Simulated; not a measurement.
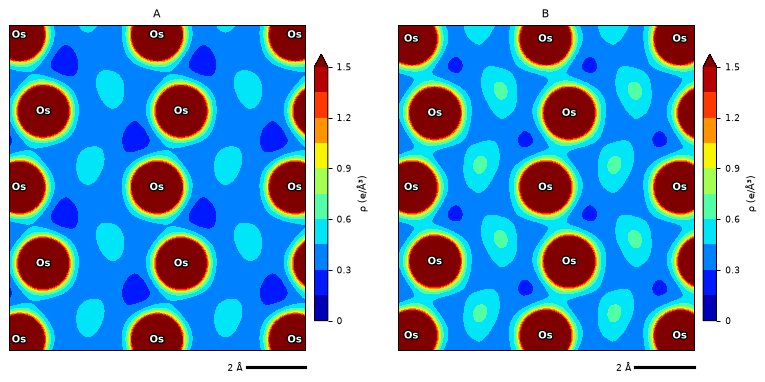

Os. The valence charge density (pseudo) of two cells that differ in size, on the (100) plane of each (indices in the axes of the calculation cell), at one length scale and on one colour scale: A has 15.5 Å³ an atom and B 14.4.

These are results of Kohn-Sham DFT of a periodic cell, PBE, built-in PAW, not measurements.

In a PAW calculation such maps are meaningful between the atoms, not at the nuclei.

The larger cell:

```
Os
1.0
     5.20592    0.00000    0.00000
     0.00000    4.73559    0.00000
    -1.41012    0.00000    5.04160
Os
8
Direct
  0.86208 0.15804 0.13870
  0.13792 0.65804 0.36130
  0.13792 0.84196 0.86130
  0.86208 0.34196 0.63870
  0.39333 0.16179 0.29600
  0.60667 0.66179 0.20400
  0.60667 0.83821 0.70400
  0.39333 0.33821 0.79600
```

The smaller cell: a = 5.072 Å, b = 4.613 Å, c = 5.100 Å, α = 90.00°, β = 105.63°, γ = 90.00°.

What changes from the larger cell to the smaller?

Answer. From the larger cell to the smaller, one Os–Os contact goes from 2.75 to 2.68 Å, and the density at its midpoint from 0.44 to 0.5 e/Å³; the pressure goes from −16 to 12 GPa.

Run times: two timed runs behind this (PBE single point; inputs of 8 atoms) took 14 s of wall time each, on 4 threads of Arm Neoverse V1. Launch command: `dft run input.yaml --threads 4 --pin off --max-ram 10240MiB --backend cpu --events-out ev --progress --plain --runs-dir out`. The hosts were shared, so the times are rough. The program was a development build.
